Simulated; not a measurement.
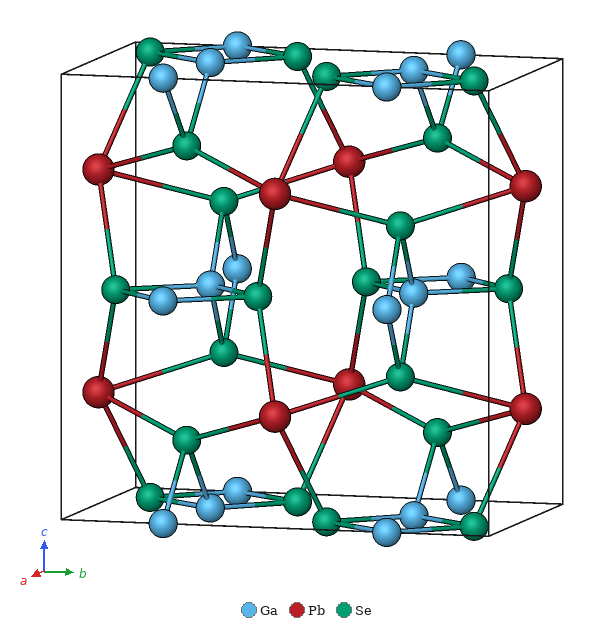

Crystal structure, ball-and-stick style, seen slightly off an axis. Atoms at the boundary of the conventional unit cell (the box) are drawn once for each face, edge or corner they touch.

Edges and angles: a = 6.279 Å, b = 10.841 Å, c = 10.919 Å, α = 90.00°, β = 90.00°, γ = 90.00°.

Sticks mark Ga–Se up to 3.04 Å, Pb–Se up to 3.46 Å (cut-off distances).

The composition is Ga2PbSe4.

Q: Give the crystal system and centring.

A: Base-centred orthorhombic.

Q: Describe the environment of the Se atoms.

A: Each Se has two Ga and two Pb (about 2.4 Å to Ga, 3.2 Å to Pb).

Q: How do the bonded atoms link up through the crystal?

A: The bonds build a three-dimensional framework.

Origin of the cell: a structure listed in the Materials Project. Earlier steps of the study may have refined or changed the cell and positions. A calculation with the program used it as input.

Cost: the run behind this (14 atoms in its input) needed 15 min of wall time on one thread (processor not recorded). The command was `dft run input.yaml --threads 1 --pin off --max-ram 3072MiB --backend cpu --events-out ev --progress --plain --runs-dir out`. The program was a development build.
